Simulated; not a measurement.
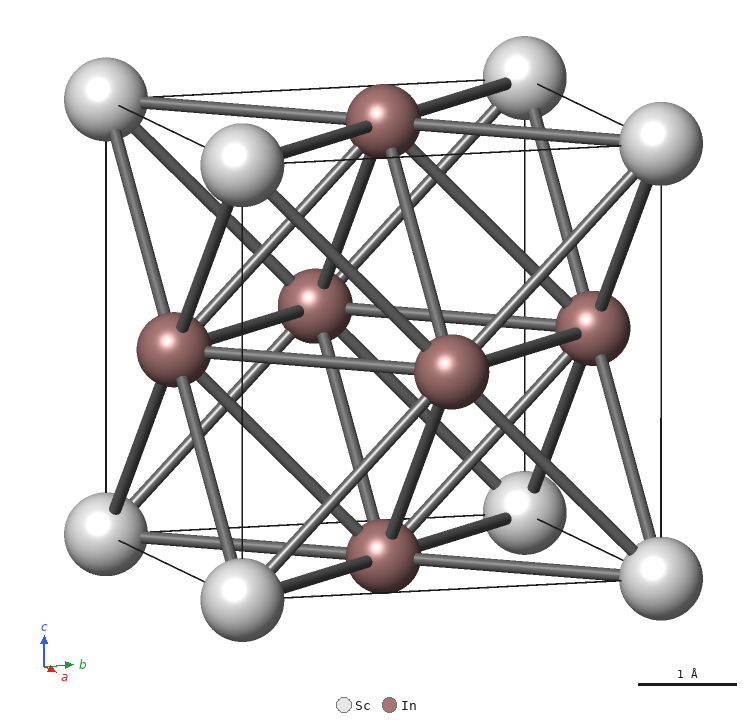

Ball-and-stick representation of a periodic structure, projected slightly off an axis. The conventional unit cell is drawn as a box. Cell: a = 4.54 Å, b = 4.54 Å, c = 4.54 Å, α = 90.00°, β = 90.00°, γ = 90.00°.

The structure comes from a structure as deposited in the Crystallography Open Database. Earlier steps of the study may have refined or changed the cell and positions. It was run through an electronic-structure code as a DFT input.

Describe the crystal.

The formula is ScIn$_{3}$. Its lattice is primitive cubic, its space group Pm-3m (No. 221). The arrangement is known as Cu₃Au (L1₂) type. One cell contains 1 Sc, 3 In, 4 atoms in all. The neighbours of Sc are twelve In in a cuboctahedral arrangement at about 3.2 Å. Each In atom has eight In and four Sc in a cuboctahedral arrangement (about 3.2 Å to In, 3.2 Å to Sc) around it. The bonds build a three-dimensional framework.

Method: DFT PBE, scalar-relativistic, plane waves, PAW; wavefunction cutoff 420 eV, a 10×10×10 mesh of k-points, Gaussian smearing of 0.1 eV, no spin polarisation.

What is the band gap, if any?

No gap: in this calculation bands cross the Fermi level.

What are the atomic charges by Bader's partition?

Sc +1.27 e; In -0.42 e.

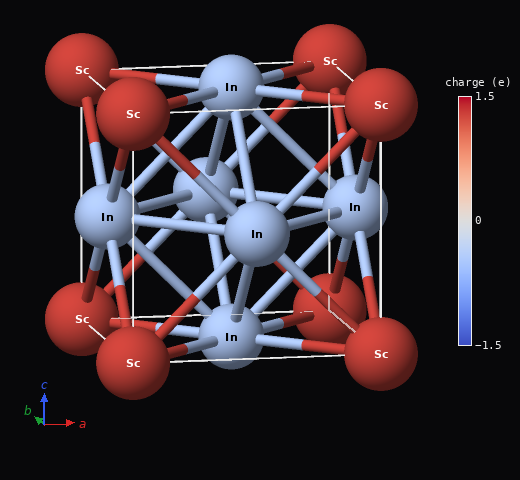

The atoms coloured by those charges. The run's cell of 4 atoms is drawn.

Is the structure in equilibrium?

Yes. All forces vanish to within 0.01 eV/Å. The pressure is 0.0 GPa, close to zero.

Time and hardware: the PBE single point behind this (4 atoms in its input) took 42 s (wall time) on one thread of Arm Neoverse V1, with a peak memory of 0.5 GiB. Command: `dft run input.yaml --threads 1 --pin off --max-ram 2560MiB --backend cpu --events-out ev --progress --plain --runs-dir out`. The host was shared, and the program was a development build.
